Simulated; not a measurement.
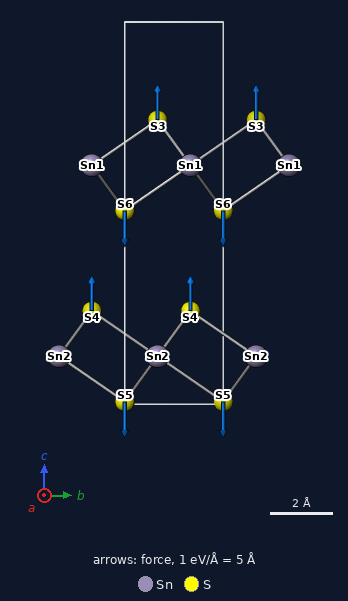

Starting geometry of a crystal of SnS₂ (set up in P6_3mc) with the computed forces as blue arrows. The picture is a ball-and-stick view of the cell of the calculation, seen along the a axis.

All numbers below come from an electronic-structure code, DFT PBE+D3(BJ), scalar-relativistic, plane waves, PAW.

Input file:
```yaml
crystal:
  lattice:
    - [3.6758468805, 0.0, 0.0]
    - [-1.8379234402, 3.1833767789, 0.0]
    - [0.0, 0.0, 12.33894862]
  atoms:
    - { symbol: Sn, position: [0.33333333, 0.66666667, 0.62501007] }
    - { symbol: Sn, position: [0.66666667, 0.33333333, 0.12501007] }
    - { symbol: S, position: [0.66666667, 0.33333333, 0.74340412] }
    - { symbol: S, position: [0.33333333, 0.66666667, 0.24340412] }
    - { symbol: S, position: [0.0, 0.0, 0.00658781] }
    - { symbol: S, position: [0.0, 0.0, 0.50658781] }
basis:
  ecutwfc: 420
kpoints:
  mp_grid: { grid: [12, 12, 4] }
hamiltonian:
  xc: pbe
  dispersion: d3bj
scf:
  occupations: { method: gaussian, width: 0.02 }
output:
  forces: true
  stress: true
  eigenvalues: true
relax:
  adjacent_minimum: "off"
  f_tol: 0.005
  max_steps: 80
  cell: { stress_tol: 0.05 }
```

Launched with:
```bash
dft run input.yaml --threads 4 --pin off --max-ram 6144MiB --backend cpu --events-out ev --progress --plain --runs-dir out
```

**Is this structure relaxed? If not, where do the atoms go?**

It isn't relaxed: the largest force vector, on S atoms, is 0.24 eV/Å. The atoms end up moving mostly along the starting forces (cosine between the two patterns 1.00). Over 4 accepted moves (6 points after the start) the energy falls by 7.6 meV per atom. The largest force component goes from 0.24 to 0.0009 eV/Å. Pressure: 0.06 GPa at the start and −0.01 GPa at the end. The line search rejected the trial step at point 1 of the run, counted from 0. At 1 point the geometry stayed and the basis and grid were re-selected for the new cell (energy shift of 0.3 meV per atom at most each time). The largest moves relative to the cell, 0.100 Å, are those of S3, S4, S5 and S6. S5 goes along −c. By element the largest moves are S 0.100 Å, Sn 0.001 Å. The drawn cell changes as follows: a = b 3.676 → 3.669 Å (−0.2 %), c 12.339 → 11.653 Å (−5.6 %); the volume changes by −5.9 %. Near-neighbour distances that change, for instance: Sn1–S3 2.576 → 2.582 Å. The space group stays P6_3mc (No. 186).

A run of the PBE+D3(BJ) cell relaxation behind this (6 atoms in its input) took 38 s on 4 threads of Arm Neoverse V2, with a peak memory of 0.57 GiB. The host was shared, so the time is rough. The program was a development build.
